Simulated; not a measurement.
**A series of single points on MgZnO$_{2}$**

System: MgZnO$_{2}$ (4 atoms in the cell).
Method: Kohn-Sham DFT of a periodic cell, PBEsol, built-in PAW, no spin polarisation.

The 5 runs differ only in the geometry, by an even scaling of the cell at fixed fractional positions. The structure derives from a Materials Project entry.

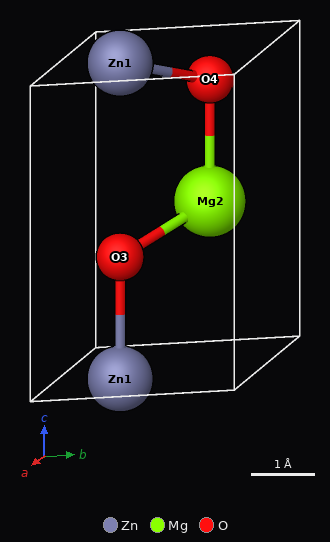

Figure 1. The structure of run 3 (ball-and-stick view of the cell of the calculation, seen slightly off an axis; atoms are numbered from 1 in the order of the input).

### Input of run 3
```yaml
crystal:
  lattice:
    - [3.3057012125, 0.0, 0.0]
    - [-1.6528506062, 2.8628212273, 0.0]
    - [0.0, 0.0, 5.2091]
  atoms:
    - { symbol: Zn, position: [0.6666666667, 0.3333333333, 0.003184] }
    - { symbol: Mg, position: [0.3333333333, 0.6666666667, 0.49674] }
    - { symbol: O, position: [0.6666666667, 0.3333333333, 0.389344] }
    - { symbol: O, position: [0.3333333333, 0.6666666667, 0.882732] }
hamiltonian:
  xc: pbesol
  pseudopotentials: { kind: paw }
kpoints:
  mp_grid: { grid: [9, 9, 5] }
scf:
  occupations: { method: fermi_dirac, width: 0.05 }
output:
  forces: true
  stress: true
  eigenvalues: true
```

Command:
```bash
dft run input.yaml --threads 2 --pin off --max-ram 5632MiB --backend cpu --events-out ev --progress --plain --runs-dir out
```

Run 2 differs from it as follows:
```diff
-    - [3.3057012125, 0.0, 0.0]
-    - [-1.6528506062, 2.8628212273, 0.0]
-    - [0.0, 0.0, 5.2091]
+    - [3.2835146298, 0.0, 0.0]
+    - [-1.6417573149, 2.8436070831, 0.0]
+    - [0.0, 0.0, 5.1741385439]
```

### Results, with one run withheld

| run | volume per atom (Å³) | free energy per atom, from the lowest run given (meV) | pressure (GPa) | gap on the mesh (eV) |
| --- | --- | --- | --- | --- |
| 1 | 11.585 | 0.00 | 2.86 | 1.76 |
| 2 | 12.078 | ? | ? | ? |
| 3 | 12.324 | 5.94 | −4.99 | 1.62 |
| 4 | 12.817 | 27.63 | −8.97 | 1.53 |
| 5 | 13.064 | 42.74 | −10.65 | 1.48 |

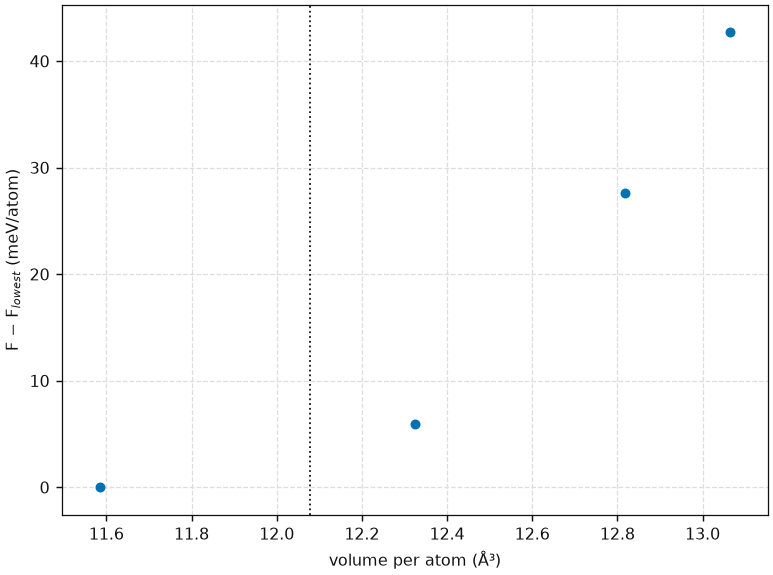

Figure 2. Free energy per atom of the runs given; the dotted line marks run 2.

Estimate the energy of run 2 from the others.

A quadratic polynomial in V^(−2/3) (the Birch–Murnaghan form), fitted to the 4 runs given, misses them by at most 0.03 meV per atom. With x = V^(−2/3) − 0.18640 Å⁻², it reads F = 9.4065 − 3661.3 x + 2.9229e+05 x² (meV per atom). At run 2 it gives 0.07 meV per atom, and the run itself gives 0.01. The slope of the fit gives a pressure −dF/dV of −2.65 GPa there, and the run prints −2.66 GPa. The fit has its minimum at 11.825 Å³ per atom, where V d²F/dV² gives 131 GPa. Cell shape and fractional positions are held, so this is the stiffness under even scaling; the relaxed bulk modulus wasn't computed. The gap on the mesh goes, without turning, from 1.76 eV in run 1 to 1.48 eV in run 5; run 2 has 1.66 eV. These are gaps of this functional on this mesh, which can miss the band edges; they aren't the measured gap.

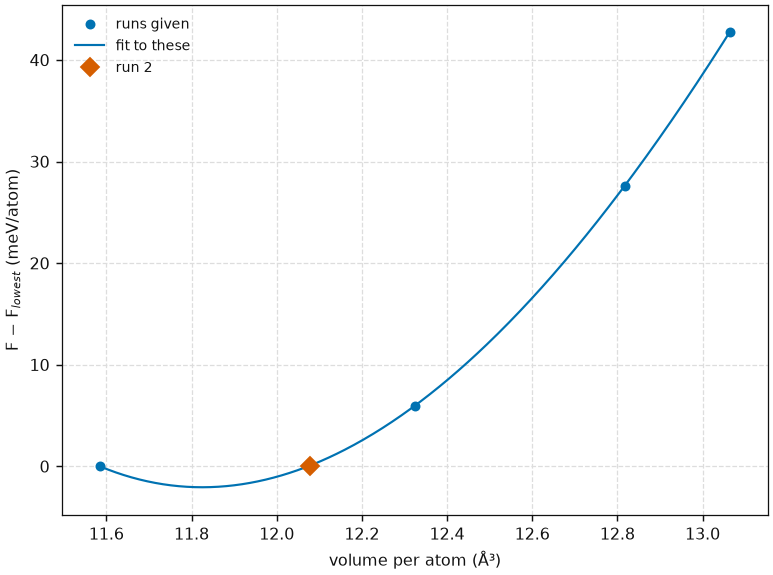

Figure 3. The fit and the withheld run.

### Output, shortened to warnings, some set-up lines, iterations and results (run 2)
```
Basis set: ecut = 420 eV, 965 PW (Γ), exchange–correlation on 48×48×72 points (8 copies of the dense FFT grid, shifted against one another)
Symmetry: 6 space group operations
k-points: 50 of 405 (time reversal used)
Initial density: superposition of atomic densities (neutral atoms: chi_scale 0, normalization atom), corrected by the library's trained network
[...]
SCF iter   1: F=—  HF=-6317.803927 eV  |F-HF|=—  |Δ(HF+E_count)|=         —  Δρ=1.50e-2  dr2=9.16e-2  ethr=1.77e-3  ⟨swp⟩=6.0  Hψ=5039  notcnv=0
SCF iter   2: F=—  HF=-6317.779317 eV  |F-HF|=—  |Δ(HF+E_count)|=   2.46e-2  Δρ=2.50e-3  dr2=1.27e-3  ethr=2.70e-4  ⟨swp⟩=2.4  Hψ=2080  notcnv=0
SCF iter   3: F=—  HF=-6317.779115 eV  |F-HF|=—  |Δ(HF+E_count)|=   2.02e-4  Δρ=1.14e-3  dr2=5.00e-4  ethr=3.72e-6  ⟨swp⟩=2.0  Hψ=1843  notcnv=0
SCF iter   4: F=—  HF=-6317.779123 eV  |F-HF|=—  |Δ(HF+E_count)|=   8.33e-6  Δρ=4.49e-4  dr2=9.37e-5  ethr=1.47e-6  ⟨swp⟩=1.0  Hψ=1050  notcnv=0
SCF iter   5: F=—  HF=-6317.779146 eV  |F-HF|=—  |Δ(HF+E_count)|=   2.25e-5  Δρ=1.88e-4  dr2=1.33e-5  ethr=2.75e-7  ⟨swp⟩=2.5  Hψ=1769  notcnv=0
SCF iter   6: F=—  HF=-6317.779145 eV  |F-HF|=—  |Δ(HF+E_count)|=   2.94e-7  Δρ=4.21e-5  dr2=1.02e-6  ethr=3.90e-8  ⟨swp⟩=2.0  Hψ=1600  notcnv=0
SCF iter   7: F=—  HF=-6317.779146 eV  |F-HF|=—  |Δ(HF+E_count)|=   9.49e-7  Δρ=3.16e-5  dr2=3.42e-7  ethr=2.99e-9  ⟨swp⟩=2.0  Hψ=1602  notcnv=0
SCF iter   8: F=-6317.779146 eV  HF=-6317.779146 eV  |F-HF|=3.16e-8  |Δ(HF+E_count)|=   6.38e-8  Δρ=7.70e-6  dr2=2.47e-8  ethr=2.94e-10  ⟨swp⟩=3.0  Hψ=4236  notcnv=0
SCF 1 converged in 8 iterations: F = -6317.779146 eV  dr2 = 2.47e-8
SCF converged after 8 iterations
Free energy (F): -6317.779146 eV
Harris-Foulkes:  -6317.779146 eV  (|F-HF|=3.16e-8)
Internal energy: -6317.779146 eV  (E = F + TS)
E sigma→0 (E₀):  -6317.779146 eV
Fermi energy:    6.820277 eV
--- Per-component energies (eV) ---
  E_band       = -312.384384
  E_kinetic    = 557.748477
  E_local      = -3903.305830  (includes V_loc(G=0)·N_el)
  E_nonlocal   = 812.831197
  E_hartree    = 1498.435776
  E_xc         = -310.205053
  E_vxc        = -277.011637  (∫ρ·V_xc dr)
  E_paw        = -2380.180017  (= ΣΔE_a)
  E_vpaw       = -499.527283  (= ΣTr[D̂ρ^β])
  E_aug_tail   = 0.004569  (compensation charges beyond the density's cutoff)
  E_ewald      = -2594.035058
  E_core_change = 0.926793  (= ΣΔE_core)
  E_smearing   = -0.000000  (= −TS)
  E_closure    = -0.000000  (closes the sum)
  Σ components = -6317.779146   (vs F -6317.779146, Δ=0.00e0)
--- Forces (eV/Å), atoms counted from 1 ---
  atom   1  Zn     0.00000000     0.00000000     0.04322489
  atom   2  Mg    -0.00000000    -0.00000000    -0.02164917
  atom   3  O     -0.00000000     0.00000000    -0.14679941
  atom   4  O      0.00000000     0.00000000     0.12528476
  max |Σ_I F_I| component: 6.11e-5 eV/Å
--- Stress (GPa, compression-positive) ---
       -2.579173       0.000000      -0.000000
        0.000000      -2.579173      -0.000000
       -0.000000      -0.000000      -2.809392
  P = ⅓ Tr σ = -2.6559 GPa (-26.559 kbar)
```
